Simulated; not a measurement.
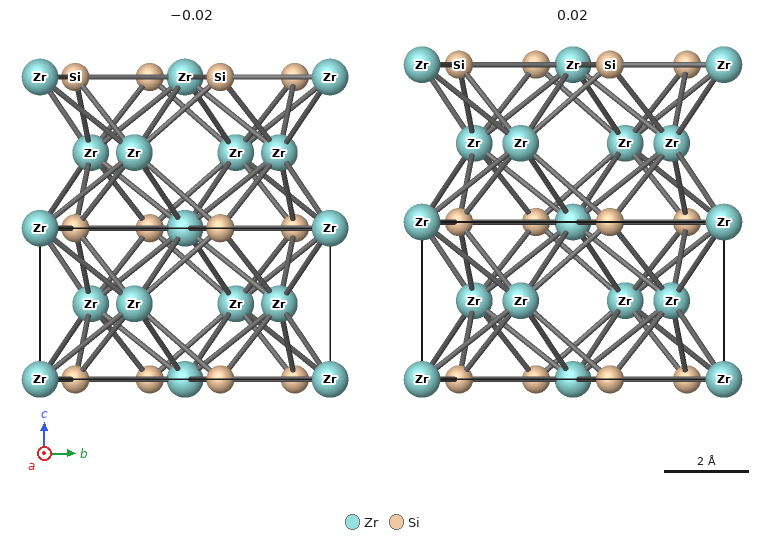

Solid Zr₃Si₂ (set up in P4/mbm), under equal strain along all axes (cell held, atoms relaxed), with energies (extrapolated to zero smearing) counted from the relaxed crystal, which is the row at zero. The picture shows the first and the last member. The picture is a ball-and-stick view of the cell of the calculation, repeated 1 × 1 × 2 with one cell outlined, seen along the a axis.

Computed with an electronic-structure code: DFT r2SCAN, scalar-relativistic, plane waves, PAW. Settings: plane-wave cutoff 500 eV; k-point mesh 6 × 6 × 10; occupations gaussian; smearing width 0.1 eV; no spin polarisation; atoms relaxed in a fixed cell; force threshold 0.008 eV/Å.

| strain | energy (meV/atom) | a (Å) | c (Å) |
| --- | --- | --- | --- |
| −0.02 | 30.72 | 6.966 | 3.631 |
| −0.01 | 7.45 | 7.037 | 3.668 |
| 0.0 | 0.00 | 7.108 | 3.705 |
| 0.01 | ? | ? | ? |
| 0.02 | 27.45 | 7.251 | 3.779 |

### One row is withheld. What does the calculation give there?

A parabola through three neighbouring rows (−0.01, 0.0, 0.02) gives, with Lagrange weights, (−0.3333)(7.45) + (1.0000)(0.00) + (0.3333)(27.45) = 6.67 meV/atom. The calculation gives 7.08 meV/atom (a = 7.180 Å, c = 3.742 Å). The estimate is 0.41 meV/atom too low. From the first member to the last: Zr–Zr 3.148 → 3.281 Å, Si–Zr 2.706 → 2.824 Å, Si–Si 2.395 → 2.510 Å.

The whole series:

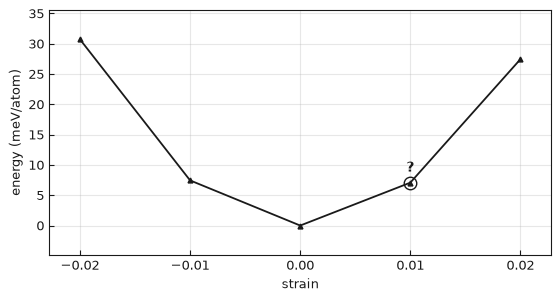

Each member starts from this one structure; whether another phase lies lower wasn't checked.

Wall times with 10 atoms in the input, where recorded: r2SCAN single point, 32 s; r2SCAN relaxation (4 runs), 1.9 to 3.6 min each. They ran on 2 threads of Arm Neoverse V2. Launch command: `dft run input.yaml --threads 2 --pin off --max-ram 5120MiB --backend cpu --events-out ev --progress --plain --runs-dir out`. The times give a sense of scale, and aren't a controlled comparison. The hosts were shared with other jobs. The program was a development build.
